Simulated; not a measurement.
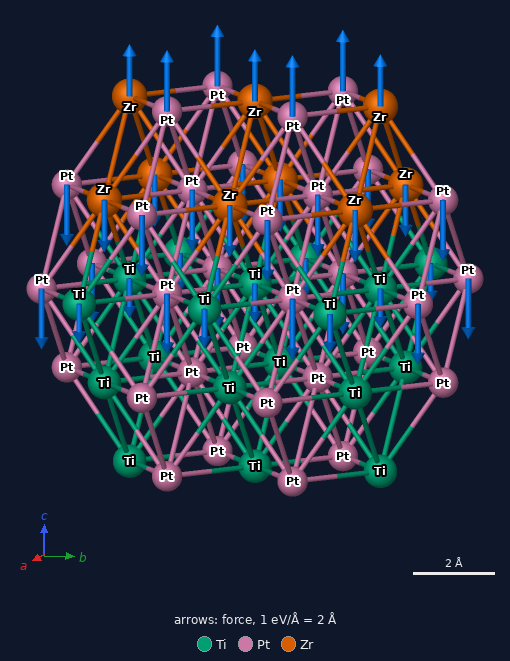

Starting geometry of crystalline ZrTi2Pt3 (set up in Pmma) with the computed forces as blue arrows. A ball-and-stick model of the atoms within 5.8 Å of the atom that moves most (axes of the cell of the calculation, reduced to other axes), seen slightly off an axis. Lengths and directions refer to the drawn axes.

Case: superlattice of 4 and 2 planes along [1 1 0].

Computed with DFT PBE, scalar-relativistic, plane waves, PAW. Settings: plane-wave cutoff 420 eV; k-point mesh 12 × 8 × 4; occupations gaussian; smearing width 0.1 eV; no spin polarisation; cell and atoms relaxed; force threshold 0.01 eV/Å; at most 45 steps.

Q: What follows when this structure is relaxed?

A: It isn't relaxed: the largest force vector, on Pt atoms, is 0.77 eV/Å. The atoms end up moving mostly along the starting forces (cosine between the two patterns 0.91). The largest moves relative to the cell, 0.16 Å, are those of Ti atoms. By element the largest moves are Ti 0.16 Å, Pt 0.12 Å, Zr 0.11 Å. The volume changes by −3.0 %, with a 4.579 → 4.083 Å (−10.8 %), b 3.238 → 3.965 Å (+22.4 %), c 13.737 → 12.202 Å (−11.2 %). Among the contacts that change: Zr–Zr 3.238 → 3.965 Å, Ti–Ti 3.238 → 2.801 Å, Pt–Pt 3.238 → 2.822 Å, Pt–Pt 3.238 → 2.911 Å. The space group stays Pmma (No. 51). After 18 accepted moves (21 points after the start) the energy has fallen by 107 meV per atom. The largest force component goes from 0.77 to 0.0036 eV/Å. Pressure: 1.46 GPa at the start and 0.01 GPa at the end. The line search rejected the trial step at point 17 of the run, counted from 0. The SCF was repeated twice at an unchanged geometry on a basis and grid sized afresh for the cell, which shifted the energy by 2.4 meV per atom at most.

The PBE cell relaxation behind this (12 atoms in its input) took 30 min (wall time) on 2 threads of Arm Neoverse V1, with a peak memory of 1.8 GiB. Launch command: `dft run input.yaml --threads 2 --pin off --max-ram 5120MiB --backend cpu --events-out ev --progress --plain --runs-dir out`. The host was shared with other jobs. The program was a development build.
